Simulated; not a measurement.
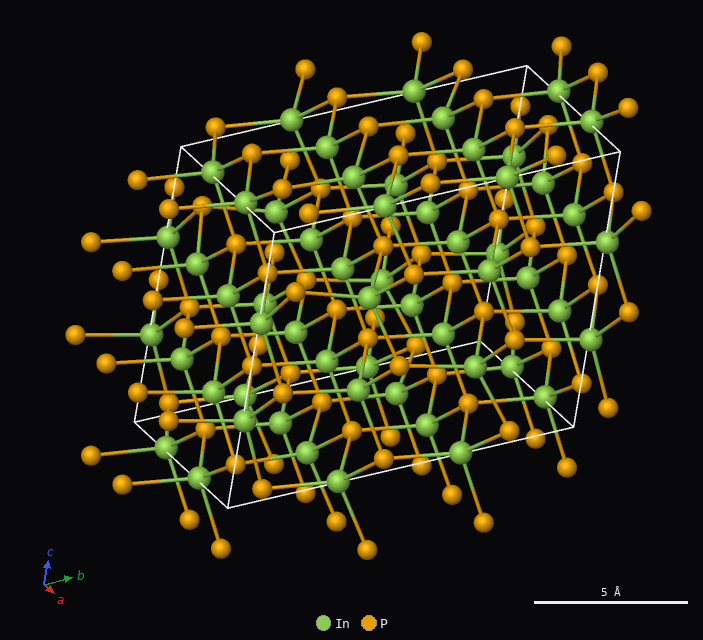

Crystal structure, ball-and-stick style, seen slightly off an axis. The parallelepiped is the simulation cell. Some neighbours outside the box are added.

Unit-cell dimensions: a = 12.43 Å, b = 12.43 Å, c = 12.43 Å, α = 60.00°, β = 60.00°, γ = 60.00°.

The bonds drawn are In–P up to 3.20 Å (cut-off distances).

The composition is In₂₆P₂₇.

Question: What are the crystal system and the lattice centring?

Answer: Face-centred cubic.

Question: Give the coordination environment of In.

Answer: Four P in a distorted tetrahedral arrangement at about 2.5 to 2.6 Å.

Question: How far does the bonding extend?

Answer: The bonds build a three-dimensional framework.

It goes back to a structure as deposited in the Crystallography Open Database, repeated into a supercell with a point defect put in. The atoms were relaxed in a fixed cell with the program, DFT, PBE, plane-wave PAW, scalar-relativistic.

Cost: a run of the calculation behind this (53 atoms in its input) took 2.2 min (wall time) on 4 threads of Arm Neoverse V2, with a peak memory of 6.1 GiB. The host was shared, so the time is rough. The program was a development build.
